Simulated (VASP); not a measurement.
System: WO$_{3}$, space group P4/nmm, 8 atoms in the cell. Cell and atoms are relaxed at each pressure; at 0 GPa, a = 5.313 Å, c = 3.870 Å (tetragonal axes). Method: LDA, VASP PAW LDA potentials, release 64 (W_sv, O), no spin polarisation, no spin-orbit coupling, 4×4×5 k mesh, 600 eV cutoff (VASP).

At 0 GPa the direct gaps are 0.50 eV (Γ), 2.57 eV (M) and 3.76 eV (X).

> How does each gap move from 0 GPa to 10 GPa?

Γ rises by 0.03 eV, M stays within 0.03 eV and X rises by 0.18 eV. Straight lines through the points have slopes of +3 at Γ, −2 at M and +18 at X (meV per GPa).

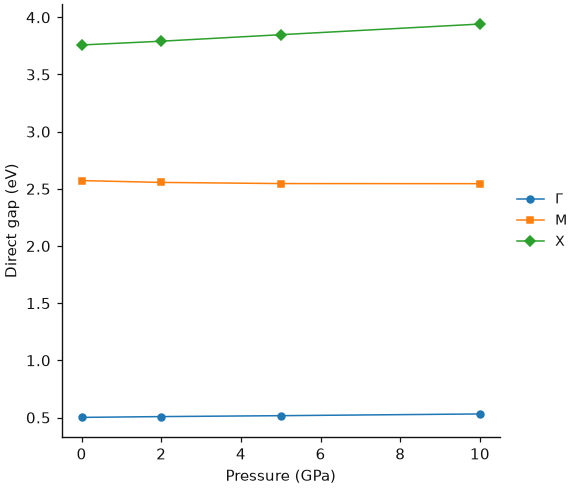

Direct gap at each named k point.

| pressure | Γ (eV) | M (eV) | X (eV) | volume (Å³/atom) |
| --- | --- | --- | --- | --- |
| 0 GPa | 0.50 | 2.57 | 3.76 | 13.66 |
| 2 GPa | 0.51 | 2.56 | 3.79 | 13.53 |
| 5 GPa | 0.52 | 2.55 | 3.85 | 13.35 |
| 10 GPa | 0.53 | 2.54 | 3.94 | 13.09 |

Spin-orbit coupling is left out, which matters for W. LDA, GGA and most meta-GGA functionals understate gaps. The usual form of WO3 is monoclinic. A mesh with an odd division misses points of the zone boundary, where a smaller gap can lie.

Timing: 4 timed runs behind this (LDA cell relaxation; inputs of 8 atoms) took 9 to 13 min of wall time each, on one MPI rank of Intel Xeon Platinum 8488C (Sapphire Rapids). Launch command: `mpirun -np 1 vasp_std > vasp.out`. The hosts were shared with other jobs.
